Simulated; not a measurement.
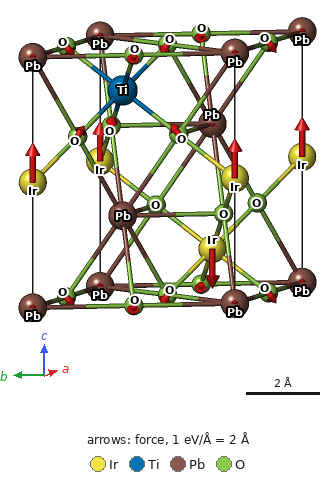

Starting geometry of solid TiIr2Pb3O9 (set up in P-3m1) with the computed forces as red arrows. The picture is a ball-and-stick view of the cell of the calculation, seen from a free direction.

Case: 2 of 3 Ti sites taken by Ir, cell and atoms relaxed.

The calculation used DFT PBE+U, scalar-relativistic, plane waves, PAW.

Input file:
```yaml
crystal:
  lattice:
    - [0.0, -3.9984581379, 3.9984581379]
    - [-3.9984581379, 3.9984581379, 0.0]
    - [-3.9984581379, -3.9984581379, -3.9984581379]
  atoms:
    - { symbol: Ir, position: [0.6666666667, 0.3333333333, 0.1666666667] }
    - { symbol: Ti, position: [0.3333333333, 0.6666666667, 0.8333333333] }
    - { symbol: Ir, position: [0.0, 0.0, 0.5] }
    - { symbol: Pb, position: [0.6666666667, 0.3333333333, 0.6666666667] }
    - { symbol: Pb, position: [0.3333333333, 0.6666666667, 0.3333333333] }
    - { symbol: Pb, position: [1.0, 1.0, 1.0] }
    - { symbol: O, position: [0.8333333333, 0.1666666667, 0.3333333333] }
    - { symbol: O, position: [0.5, 0.5, 0.0] }
    - { symbol: O, position: [0.1666666667, 0.8333333333, 0.6666666667] }
    - { symbol: O, position: [0.0, 0.5, 0.0] }
    - { symbol: O, position: [0.6666666667, 0.8333333333, 0.6666666667] }
    - { symbol: O, position: [0.3333333333, 0.1666666667, 0.3333333333] }
    - { symbol: O, position: [0.5, 1.0, 0.0] }
    - { symbol: O, position: [0.1666666667, 0.3333333333, 0.6666666667] }
    - { symbol: O, position: [0.8333333333, 0.6666666667, 0.3333333333] }
basis:
  ecutwfc: 420
kpoints:
  mp_grid: { grid: [6, 6, 6] }
hamiltonian:
  xc: pbe
  hubbard: { sites: [{ species: Ti, l: d, u_eff: 4.0 }] }
scf:
  occupations: { method: gaussian, width: 0.1 }
output:
  forces: true
  stress: true
  eigenvalues: true
relax:
  adjacent_minimum: "off"
  f_tol: 0.015
  max_steps: 60
  cell: { stress_tol: 0.15 }
```

Command:
```bash
dft run input.yaml --threads 2 --pin off --max-ram 5120MiB --backend cpu --events-out ev --progress --plain --runs-dir out
```

Q: Is this structure relaxed? If not, where do the atoms go?

A: It isn't relaxed: the largest force vector, on Ir atoms, is 0.56 eV/Å. The final displacements follow the starting forces only in part (cosine between the two patterns 0.65). Over 5 accepted moves (6 points after the start) the energy falls by 2.1 meV per atom. Largest force component: 0.32 eV/Å at the start, 0.0099 eV/Å at the end. The pressure goes from −0.63 to −0.04 GPa. At 1 point the geometry stayed and the basis and grid were re-selected for the new cell (energy shift of 0.1 meV per atom at most each time). The largest moves relative to the cell, 0.057 Å, are those of Pb4 and Pb6. Pb4 goes along −c. Largest moves by element: Pb 0.057 Å, Ir 0.035 Å, O 0.015 Å. Ti stays in place. The volume changes by −0.3 %, with a = b 5.655 → 5.643 Å (−0.2 %), c 6.926 → 6.930 Å (+0.1 %). Some distances before and after: Pb4–O12 2.827 → 2.780 Å, Pb4–O10 2.827 → 2.865 Å, Ir1–O12 1.999 → 2.017 Å, Ti2–O10 1.999 → 1.984 Å. The space group stays P-3m1 (No. 164). The run took 51 s on 2 threads of AMD EPYC 9R45 96-Core Processor (Zen 5) (shared host), peak memory 1.2 GiB.
